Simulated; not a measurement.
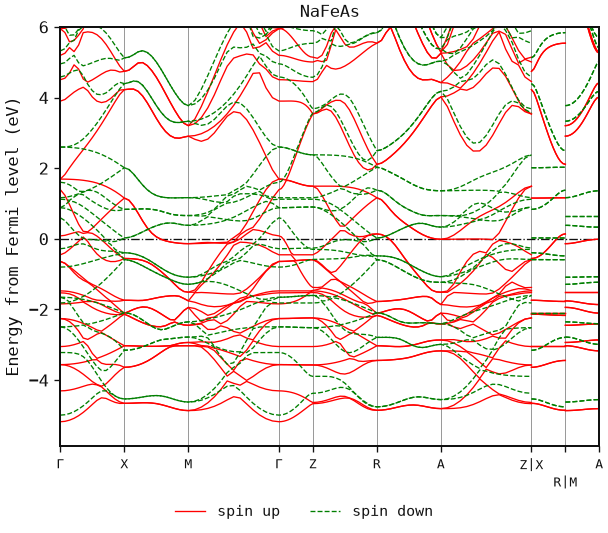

Band structure. Energies are counted from the Fermi level.

What lattice type does the k path imply?

A primitive tetragonal lattice: the path Γ–X–M–Γ–Z–R–A–Z|X–R|M–A runs through the special points of its Brillouin zone.

System: NaFeAs, space group P4/nmm, 6 atoms in the cell.

```cif
data_structure
_symmetry_space_group_name_H-M 'P4/nmm:1'
_symmetry_Int_Tables_number 129
_cell_length_a 3.8768
_cell_length_b 3.8768
_cell_length_c 7.3222
_cell_angle_alpha 90.000
_cell_angle_beta 90.000
_cell_angle_gamma 90.000
_cell_volume 110.05
loop_
_atom_site_label
_atom_site_type_symbol
_atom_site_symmetry_multiplicity
_atom_site_Wyckoff_symbol
_atom_site_fract_x
_atom_site_fract_y
_atom_site_fract_z
_atom_site_occupancy
As1 As 2 c 0.00000 0.50000 0.78628 1
Fe1 Fe 2 a 0.50000 0.50000 0.00000 1
Na1 Na 2 c 0.50000 0.00000 0.64282 1
```

BLYP, built-in PAW, collinear spin, ferromagnetic start, no spin-orbit coupling, 7×7×4 k mesh, 420 eV cutoff, Fermi-Dirac smearing of 0.05 eV.

Metal, semiconductor or insulator?

A metal: bands cross the Fermi level along this path.

Which levels at Γ lie nearest to the Fermi level?

At Γ the nearest levels lie 0.28 eV below and 0.08 eV above the Fermi level.

The run ends ferromagnetic, with 4.02 μB a cell. Spin-orbit coupling is left out, which matters for As. The magnetic state is the one that this start led to; another may lie lower. The PAW data sets were made with another functional. The cell is a database's computed one. Bands are joined in order of energy, so crossings between the computed points show as kinks or gaps.

The BLYP band structure behind this (6 atoms in its input) needed 22 s (wall time) on 2 threads of Intel Xeon 6975P-C (Granite Rapids), with a peak memory of 0.93 GiB. The command was `dft run input.yaml --threads 2 --pin off --max-ram 5632MiB --backend cpu --events-out ev --progress --plain --runs-dir out`. The host was shared, so the time is rough. The program was a development build.
